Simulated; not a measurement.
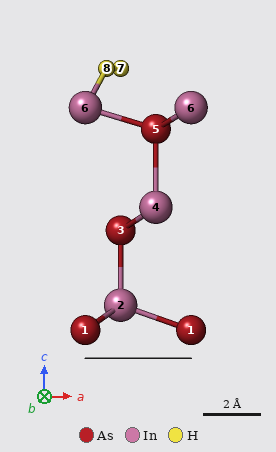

This is the input geometry for a constrained relaxation of a slab of composition In$_{3}$As$_{3}$H$_{2}$ (cut from the F-43m phase). The picture is a ball-and-stick view of the 1 × 2 repeat of the cell, outlined in the plane, without the vacuum, seen along the b axis.

Case: H2 put at a hollow As-As-As site. The slab is the (1 1 1) face of InAs with H2 on it. 3 atoms are held fixed.

These are results of DFT PBEsol, scalar-relativistic, plane waves, PAW, not measurements.

Input
```yaml
crystal:
  lattice:
    - [4.304488435, 0.0, 0.0]
    - [-2.1522442175, 3.727796335, 0.0]
    - [0.0, 0.0, 26.9078502021]
  atoms:
    - { symbol: As, position: [0.0, 0.0, 0.3158929434] }
    - { symbol: In, position: [0.3333333333, 0.6666666667, 0.3485469836] }
    - { symbol: As, position: [0.3333333333, 0.6666666667, 0.4465091042] }
    - { symbol: In, position: [0.6666666667, 0.3333333333, 0.4769106334] }
    - { symbol: As, position: [0.6666666667, 0.3333333333, 0.579500937] }
    - { symbol: In, position: [0.0, 0.0, 0.6075494788] }
    - { symbol: H, position: [0.3333333333, 0.6666666667, 0.6588356273] }
    - { symbol: H, position: [0.1994748573, 0.4696610271, 0.6588356273] }
basis:
  ecutwfc: 420
kpoints:
  mp_grid: { grid: [9, 9, 1] }
hamiltonian:
  xc: pbesol
scf:
  occupations: { method: gaussian, width: 0.1 }
output:
  forces: true
  eigenvalues: true
  write_density: true
  write_potential: true
  elf: true
  volumetric_format: npy
relax:
  adjacent_minimum: "off"
  f_tol: 0.03
  max_steps: 70
  constraints: [{ sites: [0, 1, 2] }]
efield:
  axis: 3
  dipole_correction: true
  ramp_width: 0.04
```

Run as
```bash
dft run input.yaml --threads 4 --pin off --max-ram 10240MiB --backend cpu --events-out ev --progress --plain --runs-dir out
```

Question: Predict the outcome.

Answer: The largest move is that of H7, 1.48 Å along the normal (+c). Largest moves by element: H 1.48 Å, In 0.06 Å, As 0.05 Å. The lattice vectors keep their values. Among the contacts that change: In6–H8 2.234 → 3.114 Å, H7–H8 0.750 → 0.764 Å, In4–As5 2.760 → 2.750 Å, As5–In6 2.597 → 2.603 Å. After 14 accepted moves (15 points after the start) the energy has fallen by 0.248 eV per cell of the calculation. The largest force component left free by the constraints goes from 1.1 to 0.02 eV/Å. 1 step only repeated the SCF at the same geometry. Cost: 7.7 min on 4 threads of Arm Neoverse V2 (shared host), peak memory 1.4 GiB.

After the run, drawn alike:

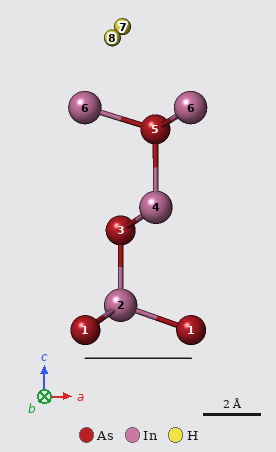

Limits of the set-up: the periodic images lie only 4.3 Å apart, so the values are limited by the cell's size.
